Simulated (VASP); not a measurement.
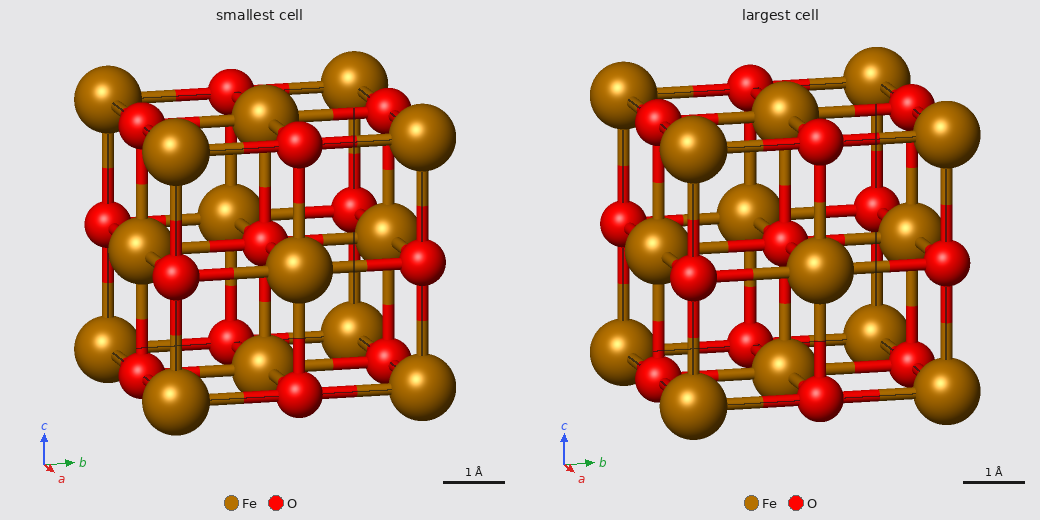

FeO, rock salt (NaCl type), space group Fm-3m (No. 225), relaxed (cell and atoms, zero pressure) with nine functionals; the smallest and the largest of the relaxed conventional cells are drawn to one scale (sticks follow a distance rule). The start was a structure as deposited in the Crystallography Open Database.

Alike in all runs: VASP 6.6.1; VASP's PAW PBE potentials, release 64 (Fe, O); cutoff 600 eV; k mesh 8 × 8 × 8 on the run's cell of 2 atoms; occupations fermi-dirac, width 0.05 eV; collinear spin, ferromagnetic start; no spin-orbit coupling. All runs are metallic.

```tsv
level	volume (Å³/atom)	a (Å)
PBEsol	9.58	4.248
RPBE	10.31	4.353
AM05	9.58	4.248
r2SCAN	9.70	4.266
PW91	9.98	4.306
SCAN	?	?
vdW-DF-cx	9.66	4.260
BLYP	10.40	4.365
PBE	10.01	4.311
```

Fill in the row of SCAN.

Volume 9.62 Å³/atom; a 4.254 Å. That is between PBEsol and vdW-DF-cx in volume.

Order the levels by the relaxed volume, smallest first.

AM05 and PBEsol (9.58 Å³/atom), SCAN (9.62 Å³/atom), vdW-DF-cx (9.66 Å³/atom), r2SCAN (9.70 Å³/atom), PW91 (9.98 Å³/atom), PBE (10.01 Å³/atom), RPBE (10.31 Å³/atom), BLYP (10.40 Å³/atom). Rows within a few tenths of a per cent can't be told apart.

Caveat: semilocal functionals without U can turn such compounds, often antiferromagnetic insulators, into metals; a cell with one magnetic atom can't hold antiferromagnetic order, which such compounds often take; rows whose functional differs from that of their potentials carry a shift in pressure and volume, which can reorder them.

Cost: 9 timed runs behind this (inputs of 2 atoms) took 15 s to 2.5 min of wall time each (median 51 s), on one MPI rank of Intel Xeon Platinum 8259CL (Skylake/Cascade Lake). For example: PBE cell relaxation, 15 s; PBEsol cell relaxation, 34 s; AM05 cell relaxation, 38 s; PW91 cell relaxation, 59 s; vdW-DF-cx cell relaxation, 94 s; SCAN cell relaxation, 2.5 min. Launch command: `mpirun -np 1 vasp_std > vasp.out`. This isn't a like-for-like benchmark. The hosts were shared with other jobs.
